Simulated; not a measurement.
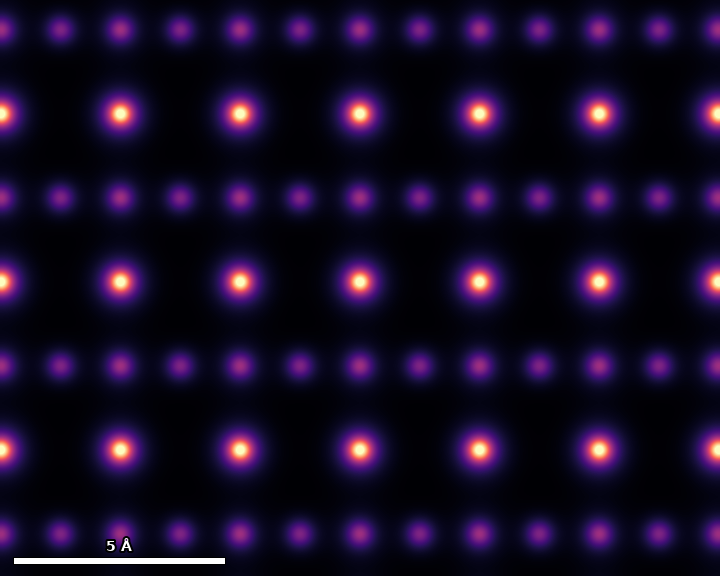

Projected-potential map of BaTiO₃ (Amm2, No. 38) along [001]. Computed as the sum of neutral-atom potentials (tabulated electron scattering factors, B = 0.5 Å²) projected along the beam and smoothed by 0.25 Å; brighter is more positive. Structure used: the geometry given to an electronic-structure calculation, possibly off equilibrium.

Question: What can be read from this image?

Answer: The columns repeat on a rectangular net of 2.84 × 3.98 Å (plane group p2mm). The brightest columns hold 1 Ba + 1 O per repeat; in falling brightness follow 1 Ti (about 40 %), 2 O (about 35 %). Brightness is counted from the darkest point of the image. The closest visible columns (Ti and O) are 1.42 Å apart in projection. Along the beam the structure repeats every 5.69 Å (by the cell; the image doesn't show it).

```csv
column,atoms along the beam per repeat,peak brightness
Ba + O,"1 Ba, 1 O",100 %
Ti,1 Ti,40 %
O,2 O,35 %
```

Question: What mean inner potential do neutral atoms give for this crystal?

Answer: About 25 V (the sum of the forward scattering factors over the cell volume; bonding usually lowers the true value).

Cost: the run behind this (5 atoms in its input) needed 36 s (wall time) on 2 threads (processor not recorded). The program was a development build.
